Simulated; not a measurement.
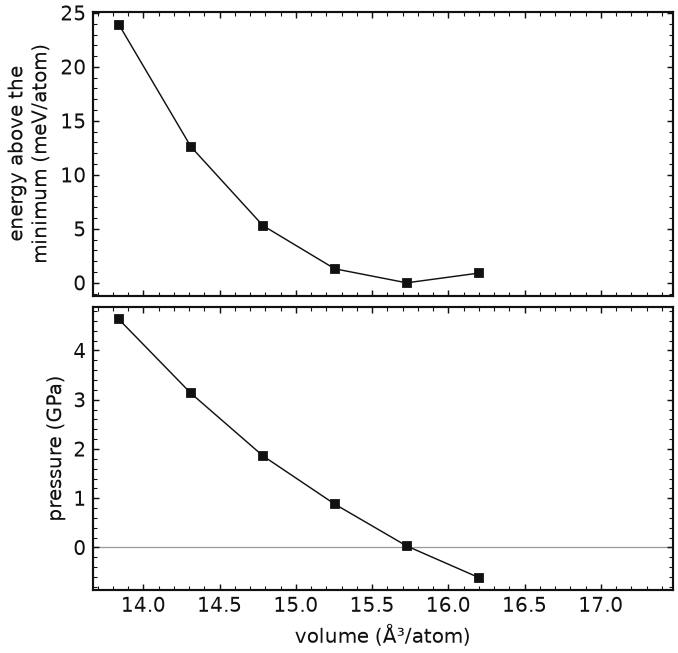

Plotted: energy above the minimum and pressure against volume for K₂TiF₆, space group P-3m1 (No. 164).

Cell as given: a = 5.856 Å, b = 5.856 Å, c = 4.766 Å, α = 90.00°, β = 90.00°, γ = 120.00°; 9 atoms.

How it was computed, with an electronic-structure code: third-order Birch-Murnaghan fit to density functional energies at scaled volumes of the given relaxed cell, shape and atoms relaxed at each volume (as far as symmetry leaves them free); energies count from the fitted minimum; plane waves with PAW datasets, Γ-centred k mesh. Level: PBE+U, no spin polarisation. Hubbard U_eff: Ti d 4 eV.

wave cutoff 420 eV; k mesh 6×6×6; occupations Gaussian; smearing width 0.02 eV.

The points at volume 16.671 Å³/atom and 17.300 Å³/atom are left out of the plot. What values does the calculation give there?

```json
{"volume (Å³/atom)": "16.671", "energy above the minimum (meV/atom)": "3.5", "pressure (GPa)": "-1.15"}
{"volume (Å³/atom)": "17.300", "energy above the minimum (meV/atom)": "9.1", "pressure (GPa)": "-1.69"}
```

Wall times with 9 atoms in the input, where recorded: PBE+U fixed-volume relaxation (7 runs), 30 to 51 s each; PBE+U cell relaxation, 76 s. They ran on 2 threads of Arm Neoverse V1. Each time covers all that its run computed. The hosts were shared with other jobs. The program was a development build.
